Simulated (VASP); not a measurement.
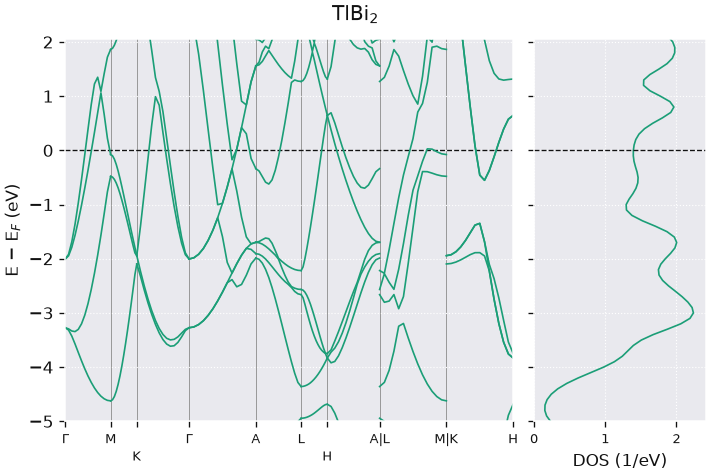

Band structure and density of states. Energies are counted from the Fermi level. The DOS curve is built from the levels of the k mesh with Gaussians 0.55 eV wide, which also blur the band edges; ripples of that width can come from the mesh.

Q: What lattice type does the k path imply?

A: A hexagonal (primitive) lattice: the path Γ–M–K–Γ–A–L–H–A|L–M|K–H runs through the special points of its Brillouin zone.

System: AlB2-type TlBi₂, space group P6/mmm (No. 191), 3 atoms in the cell.

```
Tl Bi
1.0
     5.65107    0.00000    0.00000
    -2.82553    4.89397    0.00000
     0.00000    0.00000    3.31995
Tl Bi
1 2
Direct
  0.00000 0.00000 0.00000
  0.66667 0.33333 0.50000
  0.33333 0.66667 0.50000
```

Computed with VASP: PBEsol, VASP PAW PBE potentials, release 64 (Tl_d, Bi_d), no spin polarisation, no spin-orbit coupling, 9×9×12 k mesh, 520 eV cutoff, Gaussian smearing of 0.1 eV.

Q: Metal, semiconductor or insulator?

A: A metal: bands cross the Fermi level along this path.

Q: Which levels at M lie nearest to the Fermi level?

A: At M the nearest levels lie 0.08 eV below and 1.86 eV above the Fermi level.

Q: What is the density of states at the Fermi level?

A: The density of states at the Fermi level is about 1.4 per eV and cell (mean within 0.25 eV), or 0.47 per atom.

The PAW data sets were made with another functional. Spin-orbit coupling is left out, which matters for Bi and Tl. The cell was derived from a database entry in an earlier step, so it needn't be the measured one. Bands are joined in order of energy, so crossings between the computed points show as kinks or gaps.

Run time: the PBEsol band structure behind this (3 atoms in its input) took 6.4 min of wall time on one MPI rank of Intel Xeon Platinum 8559C (Emerald Rapids). Launch command: `mpirun -np 1 vasp_std > vasp.out`. The host was shared with other jobs, which can slow a run.
